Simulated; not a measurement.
# MnNiO3 (R-3): reference runs

How does MnNiO3 come out in PBEsol? The cell is run as given and disturbed.

Everything below comes from runs of the program. Logs are shortened: lines on timing, memory, paths and dates and some standing lists are left out, and cuts for length are marked.

**1. Starting point**

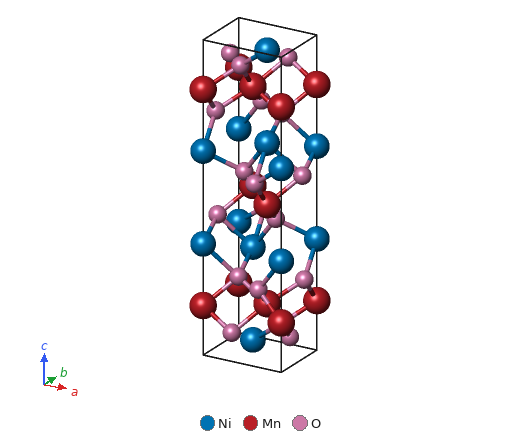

The structure, seen slightly off an axis (nickel blue, manganese red, oxygen pink).

The cell comes from a database or a generator and needn't be the stable form of this composition.

**2. Single point, PBEsol, collinear spin, ferromagnetic start**

input.yaml reads:

```yaml
crystal:
  lattice:
    - [2.4549767645, 1.4173814958, 4.5270045754]
    - [-2.4549767645, 1.4173814958, 4.5270045754]
    - [0.0, -2.8347629916, 4.5270045754]
  atoms:
    - { symbol: Ni, position: [0.64727871, 0.64727871, 0.64727871], spin: 1.0 }
    - { symbol: Ni, position: [0.35272129, 0.35272129, 0.35272129], spin: 1.0 }
    - { symbol: Mn, position: [0.84288393, 0.84288393, 0.84288393], spin: 4.0 }
    - { symbol: Mn, position: [0.15711607, 0.15711607, 0.15711607], spin: 4.0 }
    - { symbol: O, position: [0.4390676, 0.77102588, 0.0540418] }
    - { symbol: O, position: [0.0540418, 0.4390676, 0.77102588] }
    - { symbol: O, position: [0.77102588, 0.0540418, 0.4390676] }
    - { symbol: O, position: [0.9459582, 0.5609324, 0.22897412] }
    - { symbol: O, position: [0.5609324, 0.22897412, 0.9459582] }
    - { symbol: O, position: [0.22897412, 0.9459582, 0.5609324] }
hamiltonian:
  xc: pbesol
  pseudopotentials: { kind: paw }
magnetization:
  spin_polarized: true
kpoints:
  mp_grid: { grid: [7, 7, 7] }
scf:
  occupations: { method: fermi_dirac, width: 0.05 }
output:
  forces: true
  stress: true
  eigenvalues: true
```

Potentials or basis: built-in PAW.

The run is started by

```
$ dft run input.yaml --threads 4 --pin off --max-ram 11264MiB --backend cpu --events-out ev --progress --plain --runs-dir out
```

The log of the run:

```text
Warning: RAYON_NUM_THREADS=4 ignored (pool sized by the plan → 4); use --threads N
Engine: dft, x86_64-unknown-linux-gnu
Pseudopotentials: kind: paw
Pseudopotential: Ni, paw, valence charge 18, recommended cutoff 420 eV (normal), Ni.paw
Pseudopotential: Mn, paw, valence charge 15, recommended cutoff 420 eV (normal), Mn.paw
Pseudopotential: O, paw, valence charge 6, recommended cutoff 420 eV (normal), O.paw
Functional definition: PBEsol
  exchange = pbesol_x
  correlation = pbesol_c
Crystal: 10 atoms, lattice volume = 94.514 Å³
Basis set: ecut = 420 eV, 1839 PW (Γ), exchange–correlation on 72×72×72 points (8 copies of the dense FFT grid, shifted against one another)
Bands: 68, of which v1, the nominal top of the filled ones, is band 51 counted from 1 (50 counted from 0)
Symmetry: 6 space group operations
Space group: R-3 (ITA 148), of the structure as read, at distance tolerance 4.6e-5 Å
Magnetic group: BNS 148.17 (UNI 1247), of the structure as read, at distance tolerance 4.6e-5 Å
k-points: 60 of 343
Non-local potential: Ni, projectors of the file, l = 0: 3, l = 1: 2, l = 2: 3, l = 3: 1
Non-local potential: Mn, projectors of the file, l = 0: 3, l = 1: 2, l = 2: 3, l = 3: 1
Non-local potential: O, projectors of the file, l = 0: 2, l = 1: 2, l = 2: 1
PAW form: soft (Blöchl's): semilocal exchange-correlation on the pseudo side does not see the compensation charge
PAW frozen core: Ni, regenerated for the run's functional, and the local potential with it (the file was generated under x = pbe(κ = 0.804, μ = 0.2195149727645171), c = pbe(β = 0.06672455060314922))
PAW frozen core: Mn, regenerated for the run's functional, and the local potential with it (the file was generated under x = pbe(κ = 0.804, μ = 0.2195149727645171), c = pbe(β = 0.06672455060314922))
PAW frozen core: O, regenerated for the run's functional, and the local potential with it (the file was generated under x = pbe(κ = 0.804, μ = 0.2195149727645171), c = pbe(β = 0.06672455060314922))
PAW one-centre angular grid: Ni, 590 points (default); XC on 64 Gauss nodes
PAW one-centre angular grid: Mn, 590 points (default); XC on 64 Gauss nodes
PAW one-centre angular grid: O, 110 points (default); XC on 64 Gauss nodes
Initial density: superposition of atomic densities (chi_scale 0.1, normalization cell, long waves kept (reshape's long-wave potential 0.01 eV rms))
Starting moments: Σ|m| = 10 μB on 4 of 10 sites
Initial wavefunctions: pseudopotential atomic-orbital guess
Functional: x = pbesol(κ = 0.804, μ = 0.12345679012345678), c = pbesol(β = 0.046)
SCF iter   1: F=—  HF=-22710.170665 eV  |F-HF|=—  |Δ(HF+E_count)|=         —  Δρ=2.30e-1 (↑1.12e-1 ↓2.30e-1)  dr2=1.86e1  dr2_m=2.25e1  M=2.217 μB ∫|m|=7.876 μB  β_m=0.30  ethr=3.10e-3  ⟨swp⟩=5.8  Hψ=27408  notcnv=0  defer=19
Mixer restart at iter 1: flushing history
preconditioner: auto → Kerker (q_TF=auto, 2.763 Å⁻¹)  [metal: Δε(μ)=0.016 eV  Ē_g=11.684 eV  σ=0.050 eV  W_gap=0.08  n_scr=32 (ndim 8)  ℏωp=32.0 eV  f_vac=0.004  D(μ)=2.92/eV (n_scr^D=14)]
[... 19 lines left out ...]
SCF iter  16: F=—  HF=-22710.672447 eV  |F-HF|=—  |Δ(HF+E_count)|=   3.20e-1  Δρ=3.17e-2 (↑2.69e-2 ↓3.17e-2)  dr2=1.96e0  dr2_m=2.59e-2  M=9.696 μB ∫|m|=9.747 μB  β_m=0.68  ethr=4.90e-5  ⟨swp⟩=4.4  Hψ=20973  notcnv=0  defer=820
SCF iter  17: F=—  HF=-22710.217574 eV  |F-HF|=—  |Δ(HF+E_count)|=   4.55e-1  Δρ=2.19e-3 (↑2.19e-3 ↓1.59e-3)  dr2=6.78e-3  dr2_m=5.87e-4  M=9.877 μB ∫|m|=9.940 μB  β_m=0.77  ethr=4.90e-5  ⟨swp⟩=3.0  Hψ=18938  notcnv=0  defer=936
SCF iter  18: F=—  HF=-22710.215986 eV  |F-HF|=—  |Δ(HF+E_count)|=         —  Δρ=7.42e-4 (↑5.62e-4 ↓7.42e-4)  dr2=4.55e-4  dr2_m=1.28e-4  M=9.885 μB ∫|m|=9.951 μB  ethr=6.64e-6  ⟨swp⟩=2.5  Hψ=14964  notcnv=0  defer=934
Mixer restart at iter 18: flushing history
SCF iter  19: F=—  HF=-22711.041327 eV  |F-HF|=—  |Δ(HF+E_count)|=         —  Δρ=2.04e-5 (↑1.48e-5 ↓2.04e-5)  dr2=1.21e-6  dr2_m=2.02e-8  M=2.000 μB ∫|m|=8.587 μB  β_m=0.77  ethr=2.77e-9  ⟨swp⟩=4.5  Hψ=22823  notcnv=0  defer=707
SCF iter  20: F=—  HF=-22711.041327 eV  |F-HF|=—  |Δ(HF+E_count)|=   2.78e-8  Δρ=2.83e-5 (↑2.83e-5 ↓2.10e-5)  dr2=1.79e-6  dr2_m=1.88e-8  M=2.000 μB ∫|m|=8.587 μB  β_m=0.56  ethr=1.18e-9  ⟨swp⟩=2.0  Hψ=14400  notcnv=0  defer=708
SCF iter  21: F=—  HF=-22711.041327 eV  |F-HF|=—  |Δ(HF+E_count)|=   9.92e-8  Δρ=4.86e-6 (↑4.86e-6 ↓4.08e-6)  dr2=6.98e-8  dr2_m=5.83e-10  M=2.000 μB ∫|m|=8.587 μB  β_m=0.59  ethr=1.18e-9  ⟨swp⟩=3.0  Hψ=13800  notcnv=0  defer=707
SCF iter  22: F=—  HF=-22711.041327 eV  |F-HF|=—  |Δ(HF+E_count)|=   2.01e-8  Δρ=3.75e-6 (↑3.58e-6 ↓3.75e-6)  dr2=5.12e-8  dr2_m=5.32e-10  M=2.000 μB ∫|m|=8.587 μB  β_m=0.59  ethr=6.84e-11  ⟨swp⟩=2.9  Hψ=13915  notcnv=0  defer=707
SCF iter  23: F=-22711.041327 eV  HF=-22711.041327 eV  |F-HF|=1.14e-8  |Δ(HF+E_count)|=   7.71e-9  Δρ=2.48e-6 (↑1.57e-6 ↓2.48e-6)  dr2=2.35e-8  dr2_m=3.17e-10  M=2.000 μB ∫|m|=8.587 μB  ethr=5.02e-11  ⟨swp⟩=7.3  Hψ=31472  notcnv=0
SCF 1 converged in 23 iterations: F = -22711.041327 eV  dr2 = 2.35e-8
SCF converged after 23 iterations
Magnetization: 2.0000 μB (52.0000 up, 50.0000 down)
Absolute magnetization: 8.5870 μB (∫|ρ↑−ρ↓|, with the PAW one-centre terms)
Spin contamination: 3.1507 ħ² per cell (⟨S²⟩ above its minimum at these occupations)
Per-site moments (μB) at R_I (Å): [(-1.3338857412954555, 0.8222441109459194), (-1.3338857412954557, 0.8222441109459195), (2.2481963476899796, 0.7816345693371582), (2.2481963476899804, 0.7816345693371579), (-0.08007346335992371, 0.7816345693371579), (-0.08007346335992385, 0.7816345693371579), (-0.08007346335992395, 0.781634569337158), (-0.08007346335992373, 0.7816345693371582), (-0.08007346335992371, 0.7816345693371582), (-0.08007346335992356, 0.7816345693371584)]
Free energy (F): -22711.041327 eV
Harris-Foulkes:  -22711.041327 eV  (|F-HF|=1.14e-8)
Internal energy: -22711.041217 eV  (E = F + TS)
E sigma→0 (E₀):  -22711.041272 eV
Entropy (-TS):   -0.000110 eV (-0.011 meV/atom)
Fermi energy:    11.878934 eV
--- Per-component energies (eV) ---
  E_band       = -1313.555419
  E_kinetic    = 2197.710169
  E_local      = -14211.619677  (includes V_loc(G=0)·N_el)
  E_nonlocal   = 2051.348182
  E_hartree    = 5774.597739
  E_xc         = -824.752396
  E_vxc        = -1060.671868  (∫ρ·V_xc dr)
  E_paw        = -6636.519914  (= ΣΔE_a)
  E_vpaw       = -1839.529371  (= ΣTr[D̂ρ^β])
  E_aug_tail   = 0.015495  (compensation charges beyond the density's cutoff)
  E_ewald      = -11062.766422
  E_core_change = 0.945606  (= ΣΔE_core)
  E_smearing   = -0.000110  (= −TS)
  E_closure    = -0.000000  (closes the sum)
  Σ components = -22711.041327   (vs F -22711.041327, Δ=0.00e0)
--- Forces (eV/Å), atoms counted from 1 ---
  atom   1  Ni     0.00000000    -0.00000000    -0.32208473
  atom   2  Ni    -0.00000000     0.00000000     0.32208473
  atom   3  Mn    -0.00000000     0.00000000     0.53380569
  atom   4  Mn     0.00000000    -0.00000000    -0.53380569
  atom   5  O      0.09320492    -0.00227442    -0.03091212
  atom   6  O     -0.04463275     0.08185503    -0.03091212
  atom   7  O     -0.04857216    -0.07958062    -0.03091212
  atom   8  O      0.04463275    -0.08185503     0.03091212
  atom   9  O     -0.09320492     0.00227442     0.03091212
  atom  10  O      0.04857216     0.07958062     0.03091212
  max |Σ_I F_I| component: 1.18e-16 eV/Å
--- Stress (GPa, compression-positive) ---
       -9.749329      -0.000004       0.000000
        0.000004      -9.749329      -0.000000
        0.000000      -0.000000      -7.552680
  P = ⅓ Tr σ = -9.0171 GPa (-90.171 kbar)
--- Band table (eV; the first three rows and the last of 120) ---
  k-point 0 ↑: bands = ["-90.4566", "-90.4544", "-69.7024", "-69.6877", "-51.0523", "-51.0500", "-51.0180", "-51.0180", "-51.0025", "-51.0025", "-38.5661", "-38.5661", "-38.5560", "-38.5341", "-38.4876", "-38.4876", "-8.2848", "-6.4610", "-6.4367", "-6.4367", "-6.3887", "-6.3887", "4.0111", "5.1062", "5.2202", "5.2202", "5.2276", "5.2276", "6.0570", "6.0570", "6.3856", "6.7026", "6.7026", "7.2330", "8.0559", "8.4828", "8.4828", "9.2157", "9.2210", "9.2210", "9.7266", "9.8016", "9.8016", "9.9724", "10.2718", "10.2718", "10.6428", "10.6428", "11.3766", "11.3766", "11.4015", "11.4108", "12.3987", "12.3987", "12.5975", "12.5975", "14.0105", "14.0105", "14.3635", "14.3635", "16.5150", "20.1215", "22.6357", "22.8255", "23.0548", "23.0548", "23.3409", "24.3555"]
  k-point 1 ↑: bands = ["-90.4565", "-90.4545", "-69.7017", "-69.6883", "-51.0522", "-51.0501", "-51.0182", "-51.0173", "-51.0031", "-51.0023", "-38.5674", "-38.5640", "-38.5543", "-38.5353", "-38.4904", "-38.4864", "-8.1975", "-6.5311", "-6.4688", "-6.4490", "-6.4065", "-6.3783", "4.1081", "4.9041", "5.0570", "5.2104", "5.3183", "5.4381", "6.1069", "6.1735", "6.2182", "6.6568", "6.8527", "7.5792", "7.9186", "8.4441", "8.5010", "8.8595", "9.0334", "9.2218", "9.6786", "9.8482", "9.9010", "9.9562", "10.2808", "10.3170", "10.6856", "10.7522", "11.2419", "11.3601", "11.3760", "11.4484", "12.4246", "12.4593", "12.6254", "12.7280", "13.9129", "13.9605", "14.2269", "14.2814", "16.9051", "20.4178", "22.0483", "22.4660", "22.6805", "23.1994", "23.5161", "24.6753"]
  k-point 2 ↑: bands = ["-90.4562", "-90.4547", "-69.7000", "-69.6901", "-51.0520", "-51.0505", "-51.0186", "-51.0157", "-51.0046", "-51.0018", "-38.5700", "-38.5589", "-38.5491", "-38.5382", "-38.4977", "-38.4838", "-7.9513", "-6.7737", "-6.5255", "-6.4768", "-6.4116", "-6.3715", "4.2990", "4.7911", "4.9135", "5.2090", "5.4005", "5.6032", "6.0410", "6.2708", "6.3887", "6.6763", "7.0691", "7.6705", "7.9637", "8.1646", "8.3409", "8.5201", "8.7298", "9.1133", "9.6224", "9.7733", "10.0446", "10.1351", "10.3433", "10.4866", "10.8095", "10.9035", "11.0485", "11.2885", "11.3057", "11.4027", "12.5733", "12.6347", "12.7425", "13.0091", "13.6367", "13.7882", "13.9461", "14.0550", "17.8621", "20.6898", "21.5971", "21.9818", "22.0176", "23.1709", "24.0039", "24.7351"]
  k-point 59 ↓: bands = ["-92.1813", "-92.1795", "-66.8446", "-66.8296", "-52.7470", "-52.7450", "-52.6905", "-52.6897", "-52.6768", "-52.6760", "-35.8013", "-35.7967", "-35.7473", "-35.7228", "-35.7114", "-35.7073", "-7.7595", "-7.2429", "-6.6094", "-6.5619", "-6.5220", "-6.5006", "5.0337", "5.1141", "5.4052", "5.5615", "5.7454", "5.8445", "6.0545", "6.2023", "6.2287", "6.6014", "6.7134", "6.9877", "7.8794", "8.0965", "8.2468", "8.3103", "8.4825", "8.7123", "9.8954", "9.9408", "10.1155", "10.2227", "10.2910", "10.3246", "10.7665", "10.8993", "11.0796", "11.1967", "12.6819", "12.8550", "12.9108", "13.0338", "13.2905", "13.3417", "14.5320", "14.5771", "14.8205", "14.9616", "18.9554", "19.4793", "21.8351", "22.6365", "22.9863", "23.4109", "24.3590", "24.6055"]
```

Run time: 21 s. Hardware: 4 threads of Intel Xeon Platinum 8488C (Sapphire Rapids), shared host; peak memory 1.2 GiB.

Results:

```yaml
Free_energy: -22711.0413 eV
Pressure: -9.0 GPa
Largest_force: 0.534 eV/Å
Band_gap_on_the_k_mesh: 0.76 eV, indirect (least direct gap 0.76 eV)
Net_moment: 2.00 μB per cell
Absolute_moment: 8.59 μB per cell
Site_moments: Ni -1.33; Mn +2.25; O -0.08 μB
```

Forces on the atoms (eV/Å):
```
Ni   0.000  0.000 -0.322
Ni   0.000  0.000  0.322
Mn   0.000  0.000  0.534
Mn   0.000  0.000 -0.534
O    0.093 -0.002 -0.031
O   -0.045  0.082 -0.031
O   -0.049 -0.080 -0.031
O    0.045 -0.082  0.031
O   -0.093  0.002  0.031
O    0.049  0.080  0.031
```

Stress tensor (GPa, compression positive):
```
-9.75  0.00  0.00
 0.00 -9.75  0.00
 0.00  0.00 -7.55
```

Caveat: odd divisions of the mesh miss points on the zone boundary, where band edges often lie, so the gap on the mesh can be too wide; the pressure holds a Pulay correction of +0.9 GPa for the finite cutoff; only a ferromagnetic start was run, and an antiferromagnetic order may lie lower in energy; the starting moments weren't kept. Expect the measured gap to be larger: semilocal functionals such as PBEsol lack the derivative discontinuity.

[end of part 1 of 2]
